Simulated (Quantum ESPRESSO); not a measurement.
# K: 7 runs along one coordinate

System: K (Fm-3m, 1 atom in the cell).
Method: Kohn-Sham DFT of a periodic cell, PBE, SSSP 1.3 efficiency PBE, no spin polarisation (Quantum ESPRESSO 7.5).

The 7 runs differ only in the geometry, by an even scaling of the cell at fixed fractional positions. The structure derives from a Materials Project entry.

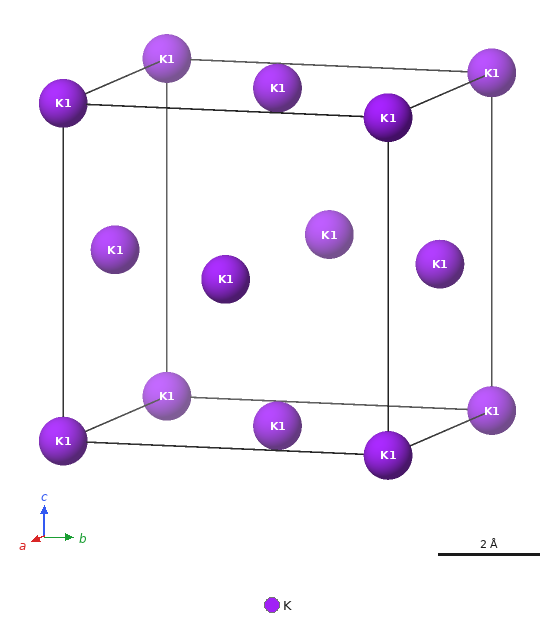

Figure 1. The structure of run 4 (ball-and-stick view of the cell 4 times as large as that of the calculation, set on its symmetry axes, seen slightly off an axis; atoms are numbered from 1 in the order of the input).

**Input of run 4**
```
&CONTROL
  calculation = 'scf'
  prefix = 'pwscf'
  outdir = './tmp'
  pseudo_dir = './pseudo'
  tprnfor = .true.
  tstress = .true.
  disk_io = 'nowf'
/
&SYSTEM
  ibrav = 0
  nat = 1
  ntyp = 1
  ecutwfc = 60
  ecutrho = 480
  nbnd = 10
  occupations = 'smearing'
  smearing = 'fd'
  degauss = 0.00367493
/
&ELECTRONS
  conv_thr = 2d-10
  electron_maxstep = 120
  mixing_beta = 0.5
/
ATOMIC_SPECIES
K     39.0983 K.pbe-spn-kjpaw_psl.1.0.0.UPF
CELL_PARAMETERS angstrom
   0.0000000000    3.3918728180    3.3918728180
   3.3918728180    0.0000000000    3.3918728180
   3.3918728180    3.3918728180    0.0000000000
ATOMIC_POSITIONS crystal
K      0.0000000000    0.0000000000    0.0000000000
K_POINTS automatic
7 7 7 0 0 0
```

Command:
```bash
OMP_NUM_THREADS=1 pw.x -in pw.in > pw.out
```

Lattice vectors (Å) and fractional positions of run 4:
```
   0.000000    3.391873    3.391873
   3.391873    0.000000    3.391873
   3.391873    3.391873    0.000000
K   0.000000  0.000000  0.000000
```

Run 5 differs from it as follows:
```diff
-   0.0000000000    3.3918728180    3.3918728180
-   3.3918728180    0.0000000000    3.3918728180
-   3.3918728180    3.3918728180    0.0000000000
+   0.0000000000    3.4143362065    3.4143362065
+   3.4143362065    0.0000000000    3.4143362065
+   3.4143362065    3.4143362065    0.0000000000
```

**Results, with one run withheld**

| run | volume per atom (Å³) | free energy per atom, from the lowest run given (meV) | pressure (GPa) |
| --- | --- | --- | --- |
| 1 | 73.363 | 0.00 | 0.00 |
| 2 | 74.924 | 0.24 | −0.07 |
| 3 | 76.485 | 1.17 | −0.14 |
| 4 | 78.046 | 2.71 | −0.20 |
| 5 | 79.607 | ? | ? |
| 6 | 81.167 | 7.41 | −0.30 |
| 7 | 82.728 | 10.47 | −0.35 |

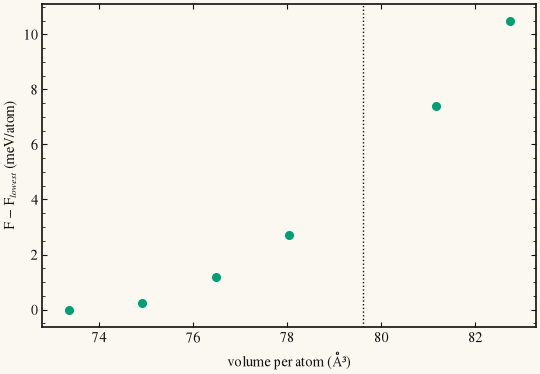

Figure 2. Free energy per atom of the runs given; the dotted line marks run 5.

What should run 5 give?

A cubic polynomial in V^(−2/3) (the Birch–Murnaghan form), fitted to the 6 runs given, misses them by under 0.01 meV per atom. With x = V^(−2/3) − 0.05493 Å⁻², it reads F = 2.2917 − 2305.2 x + 5.7902e+05 x² − 9.9464e+05 x³ (meV per atom). At run 5 it gives 4.81 meV per atom, and the run itself gives 4.81. The slope of the fit gives a pressure −dF/dV of −0.24 GPa there, and the run prints −0.25 GPa. The fit has its minimum at 73.617 Å³ per atom, where V d²F/dV² gives 3.59 GPa: the bulk modulus at this level, since symmetry fixes the shape and the positions.

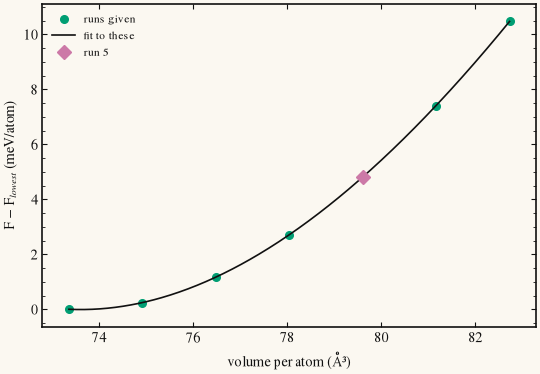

Figure 3. The fit and the withheld run.

**Some lines of the output (run 5)**
```
[...]
     total energy              =    -113.01146176 Ry
     total energy              =    -113.01147439 Ry
     total energy              =    -113.01147539 Ry
     total energy              =    -113.01147544 Ry
     total energy              =    -113.01147549 Ry
     total energy              =    -113.01147550 Ry
     total energy              =    -113.01147548 Ry
     total energy              =    -113.01147547 Ry
     total energy              =    -113.01147535 Ry
     the Fermi energy is     1.5572 ev
!    total energy              =    -113.01147539 Ry
     The total energy is F=E-TS. E is the sum of the following terms:
     Computing stress (Cartesian axis) and pressure
          total   stress  (Ry/bohr**3)                   (kbar)     P=       -2.52
```

Run times: 7 timed runs behind this (PBE single point) needed 25 to 44 s of wall time each (median 38 s), on one thread of Arm Neoverse V1. The hosts were shared with other jobs.
